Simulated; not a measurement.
## HfSi₁₅O₃₂: single-point calculation (part 2 of 2)

The same run, continued: HfSi₁₅O₃₂ (defect cell, 48 atoms in the cell); DFT PBE, scalar-relativistic, plane waves, PAW, spin-polarised; cutoff 420 eV, 1×2×1 k-mesh, Gaussian smearing of 0.05 eV, collinear spins. The structure derives from an entry of the Crystallography Open Database.

## Output, continued
```
  k-point 0 ↑: bands = ["-59.1600", "-28.1431", "-28.1276", "-28.1035", "-18.8505", "-18.4747", "-18.4380", "-18.3984", "-18.2806", "-17.9863", "-17.9759", "-17.9264", "-17.9173", "-17.8859", "-17.6080", "-17.4204", "-17.3766", "-17.3468", "-16.9709", "-16.9329", "-16.9143", "-16.8914", "-16.8854", "-16.8577", "-16.8452", "-16.8411", "-16.8316", "-16.8264", "-16.8076", "-16.7998", "-16.7544", "-16.7352", "-16.4141", "-16.0255", "-15.9959", "-15.9648", "-9.0530", "-9.0170", "-9.0146", "-9.0043",
      "-8.9978", "-8.9962", "-8.9906", "-8.5790", "-7.7747", "-7.7478", "-7.5466", "-7.2764", "-6.8223", "-6.8075", "-6.7729", "-6.4783", "-6.4304", "-6.0368", "-5.7288", "-5.6576", "-5.5138", "-5.0971", "-4.9911", "-4.9252", "-4.7784", "-4.7414", "-4.7314", "-4.6670", "-4.6432", "-4.5790", "-4.5026", "-4.3586", "-4.3131", "-4.2227", "-4.1652", "-3.8844", "-3.6600", "-3.5488", "-3.2535", "-3.1184", "-2.9405", "-2.8739", "-2.8123", "-2.6622",
      "-2.4943", "-2.3825", "-2.3439", "-2.2386", "-2.2205", "-2.1572", "-2.1492", "-2.0996", "-1.9900", "-1.9307", "-1.8673", "-1.8373", "-1.8157", "-1.7734", "-1.6815", "-1.5742", "-1.5450", "-1.4872", "-1.4693", "-1.4249", "-1.3787", "-1.3465", "-1.2982", "-1.2738", "-1.2144", "-1.1820", "-1.1504", "-1.1244", "-1.1224", "-1.0866", "-1.0232", "-0.9880", "-0.9558", "-0.8708", "-0.8398", "-0.7902", "-0.7726", "-0.7063", "-0.6727", "-0.6231",
      "-0.5602", "-0.5329", "-0.4796", "-0.4536", "-0.4048", "-0.3539", "-0.2735", "-0.2498", "-0.1529", "-0.0928", "-0.0504", "0.0061", "0.0685", "0.0875", "0.1320", "0.1663", "0.2110", "0.2241", "0.3304", "5.9340", "6.9800", "7.0260", "7.6748", "7.7413", "7.7995", "7.8937", "7.9760", "8.0047", "8.2345", "8.6961", "8.9142", "9.0641", "9.1581", "9.1852", "9.2253", "9.2553", "9.4125", "9.4919", "9.5228", "9.5994",
      "9.6725", "9.7403", "9.7815", "9.8239", "9.8785", "9.9464", "10.0426", "10.0732", "10.1651", "10.2119", "10.2647", "10.3672", "10.4825", "10.5091", "10.5718", "10.6521", "10.7559", "10.8343", "10.9005", "11.0171", "11.1374", "11.1779", "11.2307", "11.3207", "11.4045", "11.4873", "11.5275", "11.5998"]
  k-point 1 ↑: bands = ["-59.1600", "-28.1431", "-28.1276", "-28.1035", "-18.7428", "-18.6618", "-18.3995", "-18.3358", "-18.2751", "-18.1777", "-17.9796", "-17.9286", "-17.9182", "-17.7036", "-17.6134", "-17.4480", "-17.3690", "-17.1728", "-17.0997", "-16.9408", "-16.9263", "-16.9152", "-16.8815", "-16.8548", "-16.8506", "-16.8389", "-16.8337", "-16.8310", "-16.8054", "-16.8014", "-16.7481", "-16.7422", "-16.3878", "-16.0298", "-15.9970", "-15.9721", "-9.0463", "-9.0171", "-9.0139", "-9.0043",
      "-8.9980", "-8.9959", "-8.9907", "-8.2678", "-8.1159", "-7.7653", "-7.5855", "-7.4076", "-7.1178", "-6.8121", "-6.4518", "-6.3932", "-6.2249", "-6.0323", "-5.7849", "-5.6192", "-5.3683", "-5.1830", "-4.9027", "-4.8748", "-4.7970", "-4.7712", "-4.7688", "-4.7208", "-4.6478", "-4.6169", "-4.4365", "-4.3678", "-4.3441", "-4.3280", "-4.2240", "-3.8771", "-3.6375", "-3.4978", "-3.3438", "-3.0812", "-3.0089", "-2.9005", "-2.7974", "-2.6305",
      "-2.4759", "-2.4051", "-2.3508", "-2.2324", "-2.1970", "-2.1226", "-2.1180", "-2.0590", "-2.0019", "-1.9433", "-1.8742", "-1.8630", "-1.7965", "-1.7582", "-1.7209", "-1.5904", "-1.5615", "-1.5142", "-1.4787", "-1.4607", "-1.4082", "-1.3099", "-1.2998", "-1.2624", "-1.2392", "-1.2145", "-1.1684", "-1.1368", "-1.0678", "-1.0291", "-1.0060", "-0.9800", "-0.9276", "-0.9163", "-0.8803", "-0.8328", "-0.7671", "-0.7581", "-0.6549", "-0.6121",
      "-0.5509", "-0.4837", "-0.4311", "-0.3998", "-0.3389", "-0.3143", "-0.2284", "-0.1862", "-0.1494", "-0.1342", "-0.0837", "-0.0460", "-0.0422", "-0.0154", "0.0860", "0.2183", "0.2350", "0.2961", "0.3300", "6.7401", "6.8872", "7.0131", "7.0568", "7.6175", "7.7857", "7.9310", "8.1062", "8.2403", "8.4685", "8.5727", "8.7217", "8.7905", "8.9760", "9.0126", "9.1039", "9.2103", "9.3869", "9.4643", "9.4741", "9.5263",
      "9.5776", "9.6342", "9.6752", "9.7848", "9.8471", "9.9137", "9.9531", "10.0329", "10.1586", "10.1812", "10.3377", "10.3679", "10.4754", "10.5567", "10.6473", "10.7555", "10.7900", "10.8895", "10.9459", "10.9923", "11.0220", "11.0997", "11.1946", "11.3783", "11.3942", "11.4368", "11.5074", "11.5900"]
  k-point 0 ↓: bands = ["-59.1600", "-28.1431", "-28.1276", "-28.1035", "-18.8505", "-18.4747", "-18.4380", "-18.3984", "-18.2806", "-17.9863", "-17.9759", "-17.9264", "-17.9173", "-17.8859", "-17.6080", "-17.4204", "-17.3766", "-17.3468", "-16.9709", "-16.9329", "-16.9143", "-16.8914", "-16.8854", "-16.8577", "-16.8452", "-16.8411", "-16.8316", "-16.8264", "-16.8076", "-16.7998", "-16.7544", "-16.7352", "-16.4141", "-16.0255", "-15.9959", "-15.9648", "-9.0530", "-9.0170", "-9.0146", "-9.0043",
      "-8.9978", "-8.9962", "-8.9906", "-8.5790", "-7.7747", "-7.7478", "-7.5466", "-7.2764", "-6.8223", "-6.8075", "-6.7729", "-6.4783", "-6.4304", "-6.0368", "-5.7288", "-5.6576", "-5.5138", "-5.0971", "-4.9911", "-4.9252", "-4.7784", "-4.7414", "-4.7314", "-4.6670", "-4.6432", "-4.5790", "-4.5026", "-4.3586", "-4.3131", "-4.2227", "-4.1652", "-3.8844", "-3.6600", "-3.5488", "-3.2535", "-3.1184", "-2.9405", "-2.8739", "-2.8123", "-2.6622",
      "-2.4943", "-2.3825", "-2.3439", "-2.2386", "-2.2205", "-2.1572", "-2.1492", "-2.0996", "-1.9900", "-1.9307", "-1.8673", "-1.8373", "-1.8157", "-1.7734", "-1.6815", "-1.5742", "-1.5450", "-1.4872", "-1.4693", "-1.4249", "-1.3787", "-1.3465", "-1.2982", "-1.2738", "-1.2144", "-1.1820", "-1.1504", "-1.1244", "-1.1224", "-1.0866", "-1.0232", "-0.9880", "-0.9558", "-0.8708", "-0.8398", "-0.7902", "-0.7726", "-0.7063", "-0.6727", "-0.6231",
      "-0.5602", "-0.5329", "-0.4796", "-0.4536", "-0.4048", "-0.3539", "-0.2735", "-0.2498", "-0.1529", "-0.0928", "-0.0504", "0.0061", "0.0685", "0.0875", "0.1320", "0.1663", "0.2110", "0.2241", "0.3304", "5.9340", "6.9800", "7.0260", "7.6748", "7.7413", "7.7995", "7.8937", "7.9760", "8.0047", "8.2345", "8.6961", "8.9142", "9.0641", "9.1581", "9.1852", "9.2253", "9.2553", "9.4125", "9.4919", "9.5228", "9.5994",
      "9.6725", "9.7403", "9.7815", "9.8239", "9.8785", "9.9464", "10.0426", "10.0732", "10.1651", "10.2119", "10.2647", "10.3672", "10.4825", "10.5091", "10.5718", "10.6521", "10.7559", "10.8343", "10.9005", "11.0171", "11.1374", "11.1779", "11.2307", "11.3207", "11.4045", "11.4873", "11.5275", "11.5998"]
  k-point 1 ↓: bands = ["-59.1600", "-28.1431", "-28.1276", "-28.1035", "-18.7428", "-18.6618", "-18.3995", "-18.3358", "-18.2751", "-18.1777", "-17.9796", "-17.9286", "-17.9182", "-17.7036", "-17.6134", "-17.4480", "-17.3690", "-17.1728", "-17.0997", "-16.9408", "-16.9263", "-16.9152", "-16.8815", "-16.8548", "-16.8506", "-16.8389", "-16.8337", "-16.8310", "-16.8054", "-16.8014", "-16.7481", "-16.7422", "-16.3878", "-16.0298", "-15.9970", "-15.9721", "-9.0463", "-9.0171", "-9.0139", "-9.0043",
      "-8.9980", "-8.9959", "-8.9907", "-8.2678", "-8.1159", "-7.7653", "-7.5855", "-7.4076", "-7.1178", "-6.8121", "-6.4518", "-6.3932", "-6.2249", "-6.0323", "-5.7849", "-5.6192", "-5.3683", "-5.1830", "-4.9027", "-4.8748", "-4.7970", "-4.7712", "-4.7688", "-4.7208", "-4.6478", "-4.6169", "-4.4365", "-4.3678", "-4.3441", "-4.3280", "-4.2240", "-3.8771", "-3.6375", "-3.4978", "-3.3438", "-3.0812", "-3.0089", "-2.9005", "-2.7974", "-2.6305",
      "-2.4759", "-2.4051", "-2.3508", "-2.2324", "-2.1970", "-2.1226", "-2.1180", "-2.0590", "-2.0019", "-1.9433", "-1.8742", "-1.8630", "-1.7965", "-1.7582", "-1.7209", "-1.5904", "-1.5615", "-1.5142", "-1.4787", "-1.4607", "-1.4082", "-1.3099", "-1.2998", "-1.2624", "-1.2392", "-1.2145", "-1.1684", "-1.1368", "-1.0678", "-1.0291", "-1.0060", "-0.9800", "-0.9276", "-0.9163", "-0.8803", "-0.8328", "-0.7671", "-0.7581", "-0.6549", "-0.6121",
      "-0.5509", "-0.4837", "-0.4311", "-0.3998", "-0.3389", "-0.3143", "-0.2284", "-0.1862", "-0.1494", "-0.1342", "-0.0837", "-0.0460", "-0.0422", "-0.0154", "0.0860", "0.2183", "0.2350", "0.2961", "0.3300", "6.7401", "6.8872", "7.0131", "7.0568", "7.6175", "7.7857", "7.9310", "8.1062", "8.2403", "8.4685", "8.5727", "8.7217", "8.7905", "8.9760", "9.0126", "9.1039", "9.2103", "9.3869", "9.4643", "9.4741", "9.5263",
      "9.5776", "9.6342", "9.6752", "9.7848", "9.8471", "9.9137", "9.9531", "10.0329", "10.1586", "10.1812", "10.3377", "10.3679", "10.4754", "10.5567", "10.6473", "10.7555", "10.7900", "10.8895", "10.9459", "10.9923", "11.0220", "11.0997", "11.1946", "11.3783", "11.3942", "11.4368", "11.5074", "11.5900"]
--- Löwdin populations: 48 sites ---
  site symbol       q [e]    m [muB]
     0     Hf     24.4085     0.0000
     1     Si      2.2014     0.0000
     2     Si      2.2070     0.0000
     3     Si      2.2057     0.0000
     4     Si      2.2027     0.0000
     5     Si      2.2047     0.0000
     6     Si      2.2396     0.0000
     7     Si      2.2014     0.0000
     8     Si      2.2252     0.0000
     9     Si      2.1982     0.0000
    10     Si      2.2024     0.0000
    11     Si      2.2083     0.0000
    12     Si      2.2286     0.0000
    13     Si      2.2364     0.0000
    14     Si      2.2032     0.0000
    15     Si      2.2004     0.0000
    16      O      6.7202    -0.0000
    17      O      6.7938    -0.0000
    18      O      6.7937     0.0000
    19      O      6.7928    -0.0000
    20      O      6.7958     0.0000
    21      O      6.7941    -0.0000
    22      O      6.7882     0.0000
    23      O      6.7947    -0.0000
    24      O      6.7920     0.0000
    25      O      6.7970    -0.0000
    26      O      6.7943    -0.0000
    27      O      6.7920    -0.0000
    28      O      6.7227    -0.0000
    29      O      6.7969     0.0000
    30      O      6.7916    -0.0000
    31      O      6.7949    -0.0000
    32      O      6.7287    -0.0000
    33      O      6.7859    -0.0000
    34      O      6.7841    -0.0000
    35      O      6.7835    -0.0000
    36      O      6.7870     0.0000
    37      O      6.7848    -0.0000
    38      O      6.7915     0.0000
    39      O      6.7851    -0.0000
    40      O      6.7798    -0.0000
    41      O      6.7138    -0.0000
    42      O      6.7783    -0.0000
    43      O      6.7767    -0.0000
    44      O      6.7800     0.0000
    45      O      6.7735     0.0000
    46      O      6.7775     0.0000
    47      O      6.7788    -0.0000
  spilling = 0.012528 (of n_electrons = 278.000000)
--- Bader charges: 48 sites ---
  site symbol  charge [e]  shift [e]    m [muB]
     0     Hf      2.5950     0.0091     0.0000
     1     Si      3.2899     0.0106     0.0000
     2     Si      3.2843     0.0110     0.0000
     3     Si      3.2858     0.0107     0.0000
     4     Si      3.2893     0.0106     0.0000
     5     Si      3.2869     0.0109     0.0000
     6     Si      3.2810     0.0107     0.0000
     7     Si      3.2897     0.0108     0.0000
     8     Si      3.2829     0.0109     0.0000
     9     Si      3.2922     0.0105     0.0000
    10     Si      3.2895     0.0103     0.0000
    11     Si      3.2824     0.0110     0.0000
    12     Si      3.2802     0.0108     0.0000
    13     Si      3.2764     0.0103     0.0000
    14     Si      3.2871     0.0108     0.0000
    15     Si      3.2903     0.0105     0.0000
    16      O     -1.4486     0.0003     0.0000
    17      O     -1.6486     0.0054     0.0000
    18      O     -1.6468     0.0055     0.0000
    19      O     -1.6470     0.0054     0.0000
    20      O     -1.6506     0.0054     0.0000
    21      O     -1.6481     0.0054     0.0000
    22      O     -1.6464     0.0055     0.0000
    23      O     -1.6493     0.0053     0.0000
    24      O     -1.6471     0.0054     0.0000
    25      O     -1.6523     0.0054     0.0000
    26      O     -1.6486     0.0054     0.0000
    27      O     -1.6452     0.0055     0.0000
    28      O     -1.4560     0.0006     0.0000
    29      O     -1.6501     0.0053     0.0000
    30      O     -1.6463     0.0054     0.0000
    31      O     -1.6486     0.0054     0.0000
    32      O     -1.4606     0.0006     0.0000
    33      O     -1.6452     0.0053     0.0000
    34      O     -1.6440     0.0053     0.0000
    35      O     -1.6434     0.0053     0.0000
    36      O     -1.6462     0.0051     0.0000
    37      O     -1.6457     0.0052     0.0000
    38      O     -1.6496     0.0055     0.0000
    39      O     -1.6450     0.0055     0.0000
    40      O     -1.6394     0.0054     0.0000
    41      O     -1.4548     0.0002     0.0000
    42      O     -1.6368     0.0054     0.0000
    43      O     -1.6404     0.0054     0.0000
    44      O     -1.6401     0.0051     0.0000
    45      O     -1.6365     0.0055     0.0000
    46      O     -1.6364     0.0054     0.0000
    47      O     -1.6392     0.0048     0.0000
  estimated error of the sums over rays = 5.2e-4 e
```

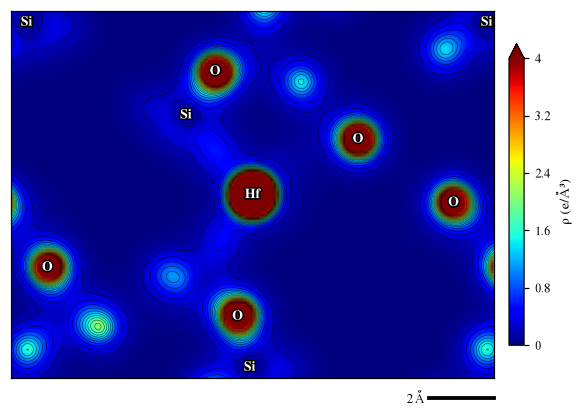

Figure 1. Valence charge density (pseudo) on the (111) plane of the calculation cell. Si–O (1.62 Å): ρ is about 1.2 e/Å³ halfway. Si–O (1.62 Å): the density is about 1.2 e/Å³ at the midpoint. The density dies away to nearly zero in the voids. In a PAW calculation such maps are meaningful between the atoms, not at the nuclei.

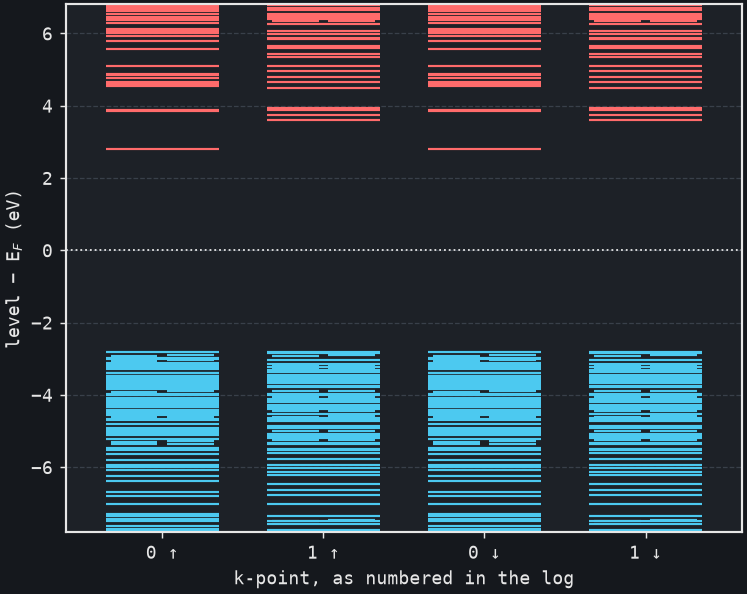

Figure 2. Kohn–Sham levels near the Fermi level (dotted) at the few k-points that the log prints; levels within 0.02 eV of each other stand side by side. Among these points the highest filled and lowest empty levels are 5.60 eV apart, which is the gap on the mesh.

## Results in brief

```csv
quantity,value
outcome,converged
electrons treated,278
free energy,−43471.1513 eV
Fermi energy,3.132 eV
gap on the k-point mesh,5.60 eV
net moment of the cell,0.00 μB
integrated absolute moment,0.00 μB
largest force (length of the vector),0.018 eV/Å
wall time,2.3 min (CPU time 9 min)
peak memory,2.6 GiB
```

## Remarks

Warnings of the run: starting moments were lost or changed. The mesh needn't hold the band edges, so the true gap of this method can differ. Spin–orbit coupling is left out, which matters for Hf. The k-point mesh may be coarse for a cell of this size, so the results may not be converged.

Hardware used: 4 threads of Arm Neoverse V2. The host was shared with other jobs. The program was a development build.
